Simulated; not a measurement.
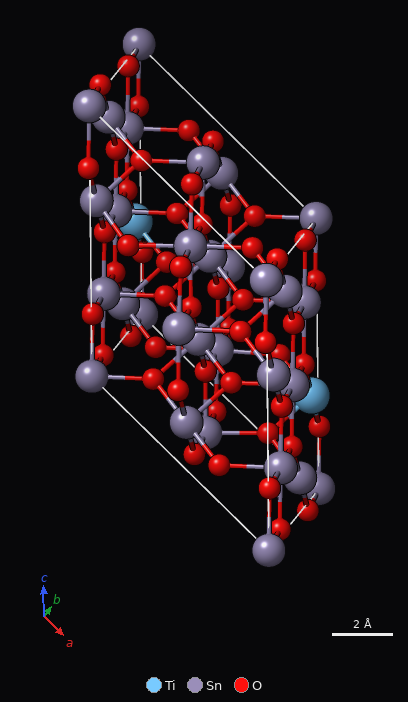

Figure 1. The structure as given in the input (ball-and-stick view of the cell of the calculation, seen slightly off an axis).

# Single-point calculation of TiSn15O32 (charge +1) (part 1 of 2)

System: TiSn15O32 (defect cell, 48 atoms in the cell, total charge +1).
Method: DFT, PBE, plane waves, PAW, spin-polarised.

The structure derives from a Materials Project entry. Some settings of this run were made unusual or wrong on purpose.

### Log
```
Warning: where an SCF of this run starts from atoms to list the orders of its open shells, Ti (site 0, from 0) starts with 2.00 μB on its 3d shell, in the place of the 3.00 μB that the deck gives it: its open shells can hold no more by Hund's first rule. To start from spheres of the given moment, type scf.initial_density.shell_occupations: []
Engine: dft, x86_64-unknown-linux-gnu
Pseudopotentials: kind: paw
Pseudopotential: Ti, paw, valence charge 12, recommended cutoff 420 eV (normal), Ti.paw
Pseudopotential: Sn, paw, valence charge 14, recommended cutoff 420 eV (normal), Sn.paw
Pseudopotential: O, paw, valence charge 6, recommended cutoff 420 eV (normal), O.paw
Functional definition: PBE
  parameter kappa = 0.804
  parameter beta = 0.06672455060314922
  exchange = pbe_x(kappa = kappa, mu = beta*pi^2/3)
  correlation = pbe_c(beta = beta)
Crystal: 48 atoms, lattice volume = 603.637 Å³
Basis set: ecut = 420 eV, 11809 PW (Γ), exchange–correlation on 128×128×128 points (8 copies of the dense FFT grid, shifted against one another)
Bands: 256, of which v1, the nominal top of the filled ones, is band 207 counted from 1 (206 counted from 0)
Symmetry: 8 space group operations
Space group: Fmmm (ITA 69), of the structure as read, at distance tolerance 8.5e-5 Å
Magnetic group: BNS 69.521 (UNI 619), of the structure as read, at distance tolerance 8.5e-5 Å
k-points: 1
Non-local potential: Ti, projectors of the file, l = 0: 3, l = 1: 2, l = 2: 3, l = 3: 1
Non-local potential: Sn, projectors of the file, l = 0: 2, l = 1: 2, l = 2: 2, l = 3: 2
Non-local potential: O, projectors of the file, l = 0: 2, l = 1: 2, l = 2: 1
PAW form: soft (Blöchl's): semilocal exchange-correlation on the pseudo side does not see the compensation charge
PAW one-centre angular grid: Ti, 590 points (default); XC on 64 Gauss nodes
PAW one-centre angular grid: Sn, 590 points (default); XC on 64 Gauss nodes
PAW one-centre angular grid: O, 110 points (default); XC on 64 Gauss nodes
Initial density: superposition of atomic densities (chi_scale 0.1, normalization cell, long waves kept (reshape's long-wave potential 0.02 eV rms))
Starting moments: Σ|m| = 3 μB on 1 of 48 sites
Initial wavefunctions: pseudopotential atomic-orbital guess
Functional: x = pbe(κ = 0.804, μ = 0.2195149727645171), c = pbe(β = 0.06672455060314922)
SCF iter   1: F=—  HF=-111040.996914 eV  |F-HF|=—  |Δ(HF+E_count)|=         —  Δρ=4.60e-2 (↑4.48e-2 ↓4.60e-2)  dr2=3.23e1  dr2_m=1.75e0  M=0.057 μB ∫|m|=0.261 μB  β_m=0.30  ethr=3.10e-3  ⟨swp⟩=5.0  Hψ=2043  notcnv=0  defer=22
Mixer restart at iter 1: flushing history
preconditioner: auto → Resta (q_TF=auto, 2.561 Å⁻¹)  ε∞=3.6  [insulator: Δε(μ)=2.342 eV  Ē_g=18.973 eV  σ=0.010 eV  W_gap=0.52  n_scr=168 (ndim 8)  ℏωp=30.4 eV  f_vac=0.000  D(μ)=137.71/eV (n_scr^D=2668)  ε∞_Penn≈3.6]
spin=Collinear: Resta preconditioning applied to the charge; magnetization (m = ρ↑ − ρ↓) channel mixes plain (no charge-response kernel on spin).
SCF iter   2: F=—  HF=-111034.849532 eV  |F-HF|=—  |Δ(HF+E_count)|=    6.15e0  Δρ=3.04e-2 (↑2.94e-2 ↓3.04e-2)  dr2=1.18e1  dr2_m=8.80e-1  M=0.195 μB ∫|m|=0.273 μB  β_m=0.51  ethr=3.10e-3  ⟨swp⟩=2.0  Hψ=678  notcnv=0  defer=88
SCF iter   3: F=—  HF=-111032.310119 eV  |F-HF|=—  |Δ(HF+E_count)|=    2.54e0  Δρ=1.56e-2 (↑1.32e-2 ↓1.56e-2)  dr2=5.16e0  dr2_m=1.03e-1  M=0.479 μB ∫|m|=0.531 μB  β_m=0.49  ethr=2.85e-3  ⟨swp⟩=3.0  Hψ=928  notcnv=0  defer=88
SCF iter   4: F=—  HF=-111031.669276 eV  |F-HF|=—  |Δ(HF+E_count)|=   6.41e-1  Δρ=7.97e-3 (↑5.19e-3 ↓7.97e-3)  dr2=8.50e-1  dr2_m=7.53e-2  M=0.858 μB ∫|m|=0.886 μB  β_m=0.48  ethr=1.25e-3  ⟨swp⟩=2.0  Hψ=626  notcnv=0  defer=88
SCF iter   5: F=—  HF=-111031.642875 eV  |F-HF|=—  |Δ(HF+E_count)|=   2.64e-2  Δρ=5.37e-3 (↑2.64e-3 ↓5.37e-3)  dr2=3.74e-1  dr2_m=2.61e-2  M=0.999 μB ∫|m|=1.050 μB  β_m=0.47  ethr=2.06e-4  ⟨swp⟩=2.0  Hψ=581  notcnv=0  defer=88
SCF iter   6: F=—  HF=-111031.661565 eV  |F-HF|=—  |Δ(HF+E_count)|=   1.87e-2  Δρ=4.26e-3 (↑1.48e-3 ↓4.26e-3)  dr2=1.67e-1  dr2_m=2.82e-2  M=1.000 μB ∫|m|=1.081 μB  β_m=0.48  ethr=9.04e-5  ⟨swp⟩=2.0  Hψ=580  notcnv=0  defer=88
SCF iter   7: F=—  HF=-111031.672841 eV  |F-HF|=—  |Δ(HF+E_count)|=   1.13e-2  Δρ=3.10e-3 (↑8.26e-4 ↓3.10e-3)  dr2=8.86e-2  dr2_m=1.39e-2  M=1.000 μB ∫|m|=1.120 μB  β_m=0.58  ethr=4.04e-5  ⟨swp⟩=2.0  Hψ=523  notcnv=0  defer=88
SCF iter   8: F=—  HF=-111031.676918 eV  |F-HF|=—  |Δ(HF+E_count)|=   4.08e-3  Δρ=2.40e-3 (↑3.63e-4 ↓2.40e-3)  dr2=5.33e-2  dr2_m=7.52e-3  M=1.000 μB ∫|m|=1.154 μB  β_m=0.53  ethr=2.14e-5  ⟨swp⟩=2.0  Hψ=580  notcnv=0  defer=88
SCF iter   9: F=—  HF=-111031.674326 eV  |F-HF|=—  |Δ(HF+E_count)|=         —  Δρ=1.43e-3 (↑1.73e-4 ↓1.43e-3)  dr2=1.72e-2  dr2_m=2.84e-3  M=1.000 μB ∫|m|=1.172 μB  β_m=0.53  ethr=1.29e-5  ⟨swp⟩=2.0  Hψ=601  notcnv=0  defer=88
Mixer restart at iter 9: flushing history
SCF iter  10: F=—  HF=-111031.673833 eV  |F-HF|=—  |Δ(HF+E_count)|=   4.93e-4  Δρ=9.85e-4 (↑6.73e-4 ↓9.85e-4)  dr2=1.62e-2  dr2_m=3.48e-4  M=1.000 μB ∫|m|=1.162 μB  β_m=0.42  ethr=4.16e-6  ⟨swp⟩=2.0  Hψ=720  notcnv=0  defer=88
SCF iter  11: F=—  HF=-111031.672526 eV  |F-HF|=—  |Δ(HF+E_count)|=   1.31e-3  Δρ=6.46e-4 (↑2.18e-4 ↓6.46e-4)  dr2=2.65e-3  dr2_m=8.25e-4  M=1.000 μB ∫|m|=1.171 μB  β_m=0.25  ethr=3.93e-6  ⟨swp⟩=2.0  Hψ=626  notcnv=0  defer=88
SCF iter  12: F=—  HF=-111031.672354 eV  |F-HF|=—  |Δ(HF+E_count)|=   1.72e-4  Δρ=2.37e-4 (↑1.84e-4 ↓2.37e-4)  dr2=4.27e-4  dr2_m=1.41e-4  M=1.000 μB ∫|m|=1.169 μB  β_m=0.43  ethr=6.42e-7  ⟨swp⟩=1.5  Hψ=539  notcnv=0  defer=88
SCF iter  13: F=—  HF=-111031.672445 eV  |F-HF|=—  |Δ(HF+E_count)|=   9.16e-5  Δρ=3.71e-4 (↑6.86e-5 ↓3.71e-4)  dr2=1.27e-3  dr2_m=1.56e-4  M=1.000 μB ∫|m|=1.170 μB  β_m=0.44  ethr=1.03e-7  ⟨swp⟩=2.0  Hψ=815  notcnv=0  defer=88  recentre
SCF iter  14: F=—  HF=-111031.672365 eV  |F-HF|=—  |Δ(HF+E_count)|=   8.03e-5  Δρ=1.66e-4 (↑1.05e-4 ↓1.66e-4)  dr2=1.89e-4  dr2_m=6.54e-5  M=1.000 μB ∫|m|=1.170 μB  β_m=0.46  ethr=1.03e-7  ⟨swp⟩=2.0  Hψ=719  notcnv=0  defer=88
SCF iter  15: F=—  HF=-111031.672370 eV  |F-HF|=—  |Δ(HF+E_count)|=   5.28e-6  Δρ=6.11e-5 (↑3.12e-5 ↓6.11e-5)  dr2=2.73e-5  dr2_m=8.39e-6  M=1.000 μB ∫|m|=1.171 μB  β_m=0.43  ethr=4.57e-8  ⟨swp⟩=2.0  Hψ=653  notcnv=0  defer=88
SCF iter  16: F=—  HF=-111031.672504 eV  |F-HF|=—  |Δ(HF+E_count)|=   1.34e-4  Δρ=1.91e-5 (↑6.06e-6 ↓1.91e-5)  dr2=3.11e-6  dr2_m=6.44e-7  M=1.000 μB ∫|m|=1.171 μB  β_m=0.56  ethr=6.61e-9  ⟨swp⟩=2.0  Hψ=918  notcnv=0  defer=88
SCF iter  17: F=—  HF=-111031.672504 eV  |F-HF|=—  |Δ(HF+E_count)|=   1.76e-7  Δρ=6.37e-6 (↑2.34e-6 ↓6.37e-6)  dr2=3.74e-7  dr2_m=4.87e-8  M=1.000 μB ∫|m|=1.171 μB  β_m=0.63  ethr=7.53e-10  ⟨swp⟩=2.0  Hψ=606  notcnv=0  defer=88
SCF iter  18: F=—  HF=-111031.672504 eV  |F-HF|=—  |Δ(HF+E_count)|=   9.06e-8  Δρ=1.61e-6 (↑8.42e-7 ↓1.61e-6)  dr2=3.20e-8  dr2_m=2.35e-9  M=1.000 μB ∫|m|=1.171 μB  β_m=0.63  ethr=9.05e-11  ⟨swp⟩=2.0  Hψ=737  notcnv=0  defer=88
SCF iter  19: F=—  HF=-111031.672504 eV  |F-HF|=—  |Δ(HF+E_count)|=   1.97e-8  Δρ=3.82e-6 (↑5.64e-7 ↓3.82e-6)  dr2=1.56e-7  dr2_m=1.73e-8  M=1.000 μB ∫|m|=1.171 μB  β_m=0.69  ethr=7.75e-12  ⟨swp⟩=2.0  Hψ=666  notcnv=0  defer=88
SCF iter  20: F=—  HF=-111031.672504 eV  |F-HF|=—  |Δ(HF+E_count)|=   5.43e-9  Δρ=9.93e-7 (↑2.71e-7 ↓9.93e-7)  dr2=1.10e-8  dr2_m=1.08e-9  M=1.000 μB ∫|m|=1.171 μB  β_m=0.74  ethr=7.75e-12  ⟨swp⟩=10.0  Hψ=2510  notcnv=0
SCF iter  21: F=—  HF=-111031.672504 eV  |F-HF|=—  |Δ(HF+E_count)|=   1.08e-9  Δρ=1.33e-6 (↑2.18e-7 ↓1.33e-6)  dr2=1.87e-8  dr2_m=2.03e-9  M=1.000 μB ∫|m|=1.171 μB  β_m=0.66  ethr=2.66e-12  ⟨swp⟩=3.0  Hψ=935  notcnv=0
SCF iter  22: F=—  HF=-111031.672504 eV  |F-HF|=—  |Δ(HF+E_count)|=  8.59e-10  Δρ=6.12e-7 (↑7.77e-8 ↓6.12e-7)  dr2=4.01e-9  dr2_m=4.49e-10  M=1.000 μB ∫|m|=1.171 μB  β_m=0.65  ethr=2.66e-12  ⟨swp⟩=2.0  Hψ=930  notcnv=0
SCF iter  23: F=-111031.672504 eV  HF=-111031.672504 eV  |F-HF|=1.75e-10  |Δ(HF+E_count)|=  1.60e-10  Δρ=1.23e-7 (↑4.50e-8 ↓1.23e-7)  dr2=1.96e-10  dr2_m=1.46e-11  M=1.000 μB ∫|m|=1.171 μB  ethr=1.00e-12  ⟨swp⟩=1.5  Hψ=575  notcnv=0
SCF 1 converged in 23 iterations: F = -111031.672504 eV  dr2 = 1.96e-10
  greatest PAW one-centre occupation: 0.999 electrons in one spin orbital (limit 2), on the Ti atom at site 0 (counted from 0), in its partial waves of l = 0
```

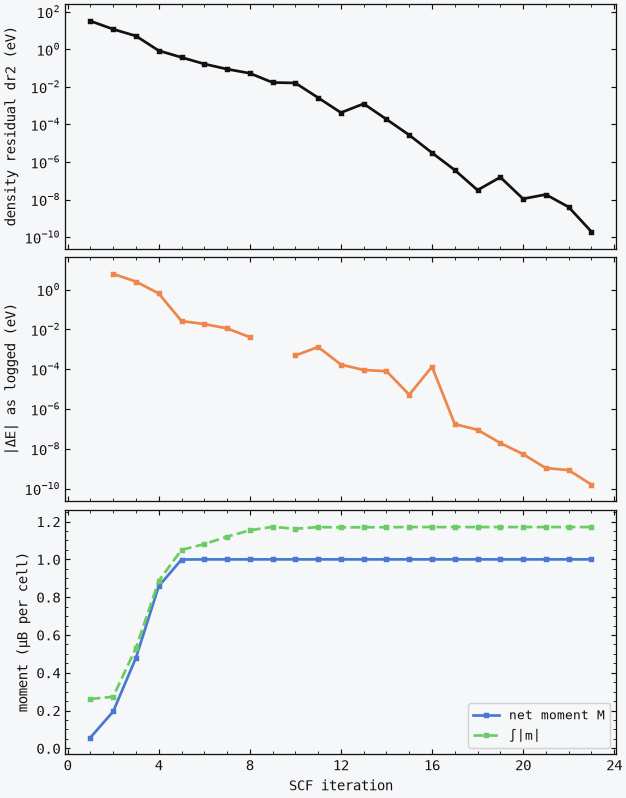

Figure 2. Convergence of the self-consistent field: density residual dr2, size of the energy change and magnetic moment against the SCF iteration. The residual falls unevenly and jumps up by a factor of two or more 2 times on the way down. The net moment goes from 0.1 to 1.0 μB per cell.

```
SCF converged after 23 iterations
Magnetization: 1.0000 μB (207.0000 up, 206.0000 down)
Absolute magnetization: 1.1723 μB (∫|ρ↑−ρ↓|, with the PAW one-centre terms)
Spin contamination: 0.0013 ħ² per cell (⟨S²⟩ above its minimum at these occupations)
Per-site moments (μB) at R_I (Å): [(-0.018001277766660075, 0.8236456953515924), (-0.0006421902688781008, 0.8620056846132506), (-0.000845267377032154, 0.8656029437269536), (-0.0006421902688780745, 0.8620056846132507), (-0.0007041089753390978, 0.8617625046895341), (-0.0003830271195321942, 0.8626313442059932), (-0.0007041089753393359, 0.8617625046895344), (-0.000383027119532176, 0.8626313442059932), (-0.0007914315707235458, 0.8594887636872889), (-0.0007914315707235738, 0.8594887636872885), (-0.0007914315707236503, 0.8594887636872882), (-0.0007914315707235066, 0.8594887636872883), (-0.0007116783720780585, 0.8611073830393325), (-0.0007116783720781302, 0.8611073830393329), (-0.0007116783720781688, 0.8611073830393329), (-0.0007116783720780603, 0.8611073830393331), (0.0919134766883835, 0.83502804564866), (0.00116782394070298, 0.8594887636872885), (0.038980142244491416, 0.8609839837265384), (0.0011678239407029866, 0.8594887636872889), (0.045586704623992474, 0.8611073830393325), (0.001312427287304767, 0.8628951317613076), (0.04558670462399264, 0.8611073830393331), (0.0013124272873047936, 0.8628951317613082), (0.09191347668838348, 0.8350280456486594), (0.0011678239407029694, 0.8594887636872883), (0.03898014224449138, 0.8609839837265382), (0.0011678239407029538, 0.8594887636872882), (0.04558670462399236, 0.8611073830393329), (0.0013124272873048925, 0.862895131761308), (0.04558670462399256, 0.8611073830393325), (0.001312427287304785, 0.8628951317613073), (0.05381879240013093, 0.8236456953515925), (0.05381879240013083, 0.8236456953515925), (0.027142996006012658, 0.8656029437269541), (0.027142996006012853, 0.8656029437269538), (0.01988782475966638, 0.8621372394150029), (0.019887824759666394, 0.8621372394150033), (0.01988782475966632, 0.8621372394150029), (0.019887824759666425, 0.8621372394150033), (0.0538187924001309, 0.8236456953515925), (0.053818792400130856, 0.8236456953515924), (0.02714299600601282, 0.8656029437269538), (0.0271429960060127, 0.8656029437269536), (0.019887824759666484, 0.8621372394150031), (0.019887824759666318, 0.8621372394150033), (0.019887824759666443, 0.8621372394150033), (0.01988782475966635, 0.8621372394150031)]
Free energy (F): -111031.672504 eV
Harris-Foulkes:  -111031.672504 eV  (|F-HF|=1.75e-10)
Internal energy: -111031.671325 eV  (E = F + TS)
E sigma→0 (E₀):  -111031.671915 eV
Entropy (-TS):   -0.001180 eV (-0.025 meV/atom)
Fermi energy:    8.162575 eV
--- Per-component energies (eV) ---
  E_band       = -1428.786715
  E_kinetic    = 8678.429087
  E_local      = -23909.450042  (includes V_loc(G=0)·N_el)
  E_nonlocal   = 1098.618290
  E_hartree    = 12054.094803
  E_xc         = -8132.602824
  E_vxc        = -4506.867800  (∫ρ·V_xc dr)
  E_paw        = -68316.319051  (= ΣΔE_a)
  E_vpaw       = -6897.784448  (= ΣTr[D̂ρ^β])
  E_aug_tail   = 0.078645  (compensation charges beyond the density's cutoff)
  E_ewald      = -32504.520232
  E_smearing   = -0.001180  (= −TS)
  E_closure    = 0.000000  (closes the sum)
  E_deformation_potential = 16.850848  (in the stress; not in F)
  Σ components = -111031.672504   (vs F -111031.672504, Δ=0.00e0)
```

Time and hardware: the run behind this (48 atoms in its input) needed 13 s on 4 threads of Intel Xeon 6975P-C (Granite Rapids), with a peak memory of 1.7 GiB. Command: `dft run input.yaml --threads 4 --pin off --max-ram 6144MiB --backend cpu --events-out ev --progress --plain --runs-dir out`. The host was shared with other jobs. The program was a development build.
